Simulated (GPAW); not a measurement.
System: CuI (space group P4/nmm).

How it was computed, with GPAW 26.7.0: PAW DFT in plane waves, on a grid or in atomic orbitals, no spin polarisation; energies at scaled volumes of the given cell, shape and fractions fixed, counted from the fit's minimum, third-order Birch-Murnaghan fit. All runs: no spin polarisation.

- occupations: Fermi–Dirac
- smearing width: 0.05 eV
- wave cutoff: 600 eV

Settings that differ: PBEsol: k mesh 7×7×4, potentials PAW-data-sets-made-by gpaw-setup-for-the-functional; LDA: k mesh 5×5×4, potentials GPAW-PAW-data-sets-(gpaw-data-1.2.1); r2SCAN: k mesh 5×5×4, potentials GPAW-PAW-data-sets-(gpaw-data-1.2.1).

Describe the result: the pressure against volume, with one curve for each functional. The cases: PBEsol; LDA; r2SCAN.

The fitted equilibrium volumes, smallest first, are LDA 25.807, PBEsol 26.889, r2SCAN 27.984 Å³/atom. The fitted bulk moduli, smallest first, are r2SCAN 44.2, PBEsol 48.8, LDA 56.3 GPa. For PBEsol, the pressure falls from 2.28 GPa at volume 25.76 Å³/atom to −3.14 GPa at 29.05 Å³/atom, and changes sign near 26.85 Å³/atom. For LDA, the pressure falls from 0.03 GPa at volume 25.76 Å³/atom to −4.96 GPa at 29.05 Å³/atom. For r2SCAN, the pressure falls from 4.45 GPa at volume 25.76 Å³/atom to −1.57 GPa at 29.05 Å³/atom, and changes sign near 27.94 Å³/atom.

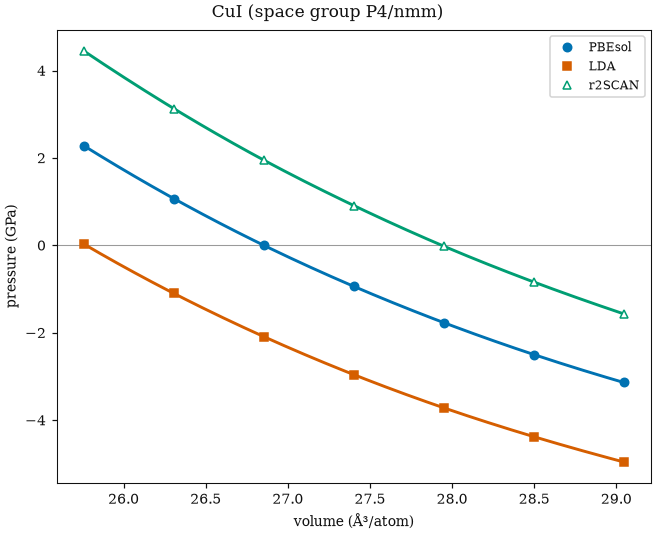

Limits of the calculation: the fit and the printed pressures may not fully agree, or the minimum may lie near the end of the range (LDA, r2SCAN); the atomic fractions, and in a volume scan the shape, are frozen while scaling, which makes layered, chain and framework solids too stiff.

Wall time of the runs with 4 atoms in the input: PBEsol equation of state, 3.7 min on 4 MPI ranks of Arm Neoverse N1; LDA equation of state, 5.1 min on one thread of Arm Neoverse V1; r2SCAN equation of state, 5.2 min on 4 MPI ranks of Arm Neoverse V2. Each time covers all that its run computed. The hosts were shared with other jobs, which can slow a run.
